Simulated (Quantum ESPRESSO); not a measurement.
# Energy of NiSi along an even scaling of the cell

System: NiSi (Pmmn, 4 atoms in the cell).
Method: Kohn-Sham DFT of a periodic cell, PBE, SSSP 1.3 efficiency PBE, spin-polarised (Quantum ESPRESSO 7.5).

The 7 runs differ only in the geometry, by an even scaling of the cell at fixed fractional positions. The structure derives from a Materials Project entry.

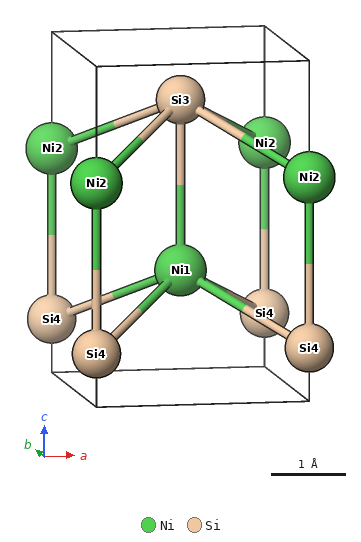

Figure 1. The structure of run 4 (ball-and-stick view of the cell of the calculation, seen slightly off an axis; atoms are numbered from 1 in the order of the input).

## Input of run 4
```
&CONTROL
  calculation = 'scf'
  prefix = 'pwscf'
  outdir = './tmp'
  pseudo_dir = './pseudo'
  tprnfor = .true.
  tstress = .true.
  disk_io = 'nowf'
/
&SYSTEM
  ibrav = 0
  nat = 4
  ntyp = 2
  ecutwfc = 55
  ecutrho = 440
  nbnd = 34
  occupations = 'smearing'
  smearing = 'fd'
  degauss = 0.00367493
  nspin = 2
  starting_magnetization(1) = 0.0556
  starting_magnetization(2) = 0
/
&ELECTRONS
  conv_thr = 8d-10
  electron_maxstep = 120
  mixing_beta = 0.3
/
ATOMIC_SPECIES
Ni    58.6934 ni_pbe_v1.4.uspp.F.UPF
Si    28.0850 Si.pbe-n-rrkjus_psl.1.0.0.UPF
CELL_PARAMETERS angstrom
   2.9427706600    0.0000000000    0.0000000000
   0.0000000000    3.2803255400    0.0000000000
   0.0000000000    0.0000000000    4.6774467600
ATOMIC_POSITIONS crystal
Ni     0.5000000000    0.5000000000    0.3424955900
Ni     0.0000000000    0.0000000000    0.6575044100
Si     0.5000000000    0.5000000000    0.8431431600
Si     0.0000000000    0.0000000000    0.1568568400
K_POINTS automatic
9 8 6 0 0 0
```

Command:
```bash
OMP_NUM_THREADS=1 mpirun -n 2 pw.x -nk 2 -in pw.in > pw.out
```

Run 6 differs from it as follows:
```diff
-   2.9427706600    0.0000000000    0.0000000000
-   0.0000000000    3.2803255400    0.0000000000
-   0.0000000000    0.0000000000    4.6774467600
+   2.9814957675    0.0000000000    0.0000000000
+   0.0000000000    3.3234926684    0.0000000000
+   0.0000000000    0.0000000000    4.7389991708
```

## Results, with one run withheld

| run | volume per atom (Å³) | free energy per atom, from the lowest run given (meV) | pressure (GPa) |
| --- | --- | --- | --- |
| 1 | 10.611 | 67.39 | 22.15 |
| 2 | 10.837 | 40.01 | 16.53 |
| 3 | 11.062 | 20.16 | 11.47 |
| 4 | 11.288 | 7.05 | 6.94 |
| 5 | 11.514 | 0.00 | 2.85 |
| 6 | 11.740 | ? | ? |
| 7 | 11.965 | 1.62 | −4.04 |

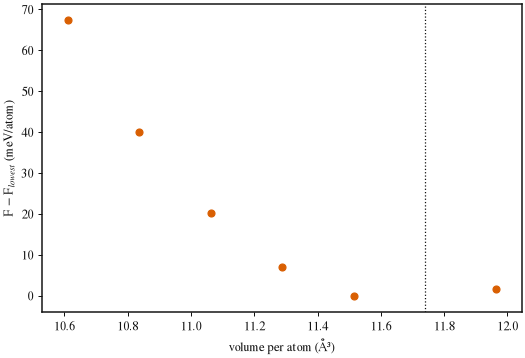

Figure 2. Free energy per atom of the runs given; the dotted line marks run 6.

Fit the runs given and predict run 6.

A cubic polynomial in V^(−2/3) (the Birch–Murnaghan form), fitted to the 6 runs given, misses them by at most 0.03 meV per atom. With x = V^(−2/3) − 0.19979 Å⁻², it reads F = 11.519 + 4634.2 x + 4.0912e+05 x² + 5.9108e+05 x³ (meV per atom). At run 6 it gives −1.63 meV per atom, and the run itself gives −1.63. The slope of the fit gives a pressure −dF/dV of −0.65 GPa there, and the run prints −0.81 GPa. The two needn't agree exactly: the fit is approximate, and the printed stress is taken on a finite basis. The fit has its minimum at 11.698 Å³ per atom, where V d²F/dV² gives 183 GPa. Cell shape and fractional positions are held, so this is the stiffness under even scaling; the relaxed bulk modulus wasn't computed.

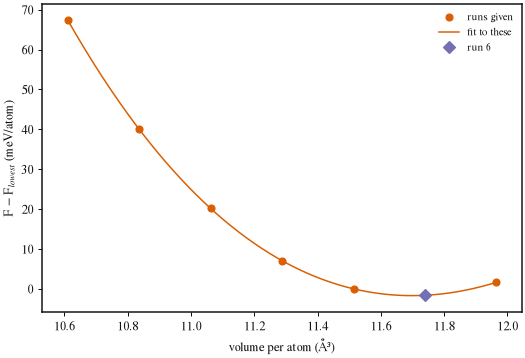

Figure 3. The fit and the withheld run.

## Some lines of the output (run 6)
```
[...]
     total energy              =    -709.53125562 Ry
     total energy              =    -709.52892105 Ry
     total energy              =    -709.52988235 Ry
     total energy              =    -709.52925277 Ry
     total energy              =    -709.52963948 Ry
     total energy              =    -709.52967430 Ry
     total energy              =    -709.52967454 Ry
     total energy              =    -709.52967464 Ry
     total energy              =    -709.52967466 Ry
     the Fermi energy is    15.4275 ev
!    total energy              =    -709.52967466 Ry
     The total energy is F=E-TS. E is the sum of the following terms:
     Computing stress (Cartesian axis) and pressure
          total   stress  (Ry/bohr**3)                   (kbar)     P=       -8.15
```

Run times: 7 timed runs behind this (PBE single point; inputs of 4 atoms) took 3.2 to 3.3 min of wall time each (median 3.2 min), on 2 MPI ranks of Arm Neoverse V1. The hosts were shared, so the times are rough.
